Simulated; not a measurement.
System: rocksalt AlN, space group Fm-3m, 2 atoms in the primitive cell. The cell is scaled uniformly. Method: r2SCAN, built-in PAW, no spin polarisation, no spin-orbit coupling, 11×11×11 k mesh, 500 eV cutoff, Fermi-Dirac smearing of 0.05 eV.

At a = 4.069 Å the lowest conduction level lies 6.19 eV (Γ) above the valence top at Γ.

Question: How does this level move from a = 3.986 Å to a = 4.149 Å?

Answer: Γ falls by 1.76 eV. A straight line against ln V has a slope of −14.7 eV at Γ.

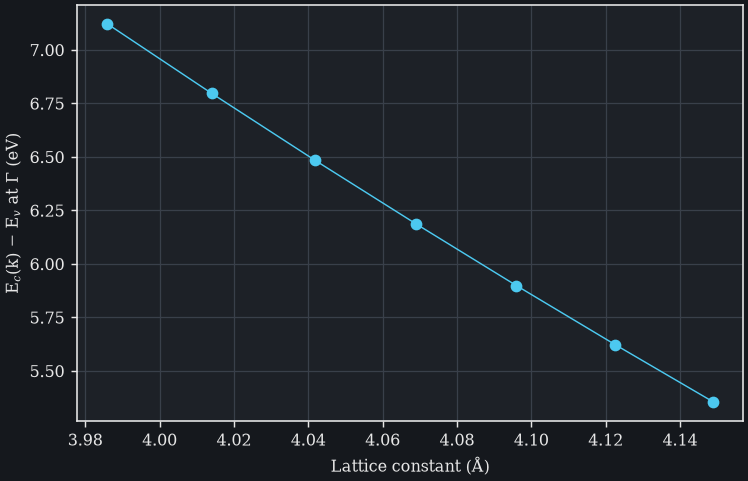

Lowest conduction level at Γ, counted from the valence-band top at Γ.

| cell | Γ (eV) | pressure (GPa) |
| --- | --- | --- |
| a = 3.986 Å | 7.12 | 11.5 |
| a = 4.014 Å | 6.80 | 5.0 |
| a = 4.042 Å | 6.49 | −0.8 |
| a = 4.069 Å | 6.19 | −6.1 |
| a = 4.096 Å | 5.90 | −10.9 |
| a = 4.123 Å | 5.62 | −15.2 |
| a = 4.149 Å | 5.36 | −19.1 |

The smallest gap over all k points computed is 6.02, 5.84, 5.62, 5.42, 5.22, 5.03 and 4.85 eV in turn; it lies up to 1.10 eV under the lowest value plotted. The PAW data sets were made with another functional. LDA, GGA and most meta-GGA functionals understate gaps. The usual form of AlN is wurtzite. A mesh with an odd division misses points of the zone boundary, where a smaller gap can lie.

Timing: 7 timed runs behind this (r2SCAN single point; inputs of 2 atoms) took 0.81 to 1 s of wall time each (median 0.84 s), on 2 threads of AMD EPYC 7R43 (Zen 3). Launch command: `dft run input.yaml --threads 2 --pin off --max-ram 5632MiB --backend cpu --events-out ev --progress --plain --runs-dir out`. The hosts were shared, so the times are rough. The program was a development build.
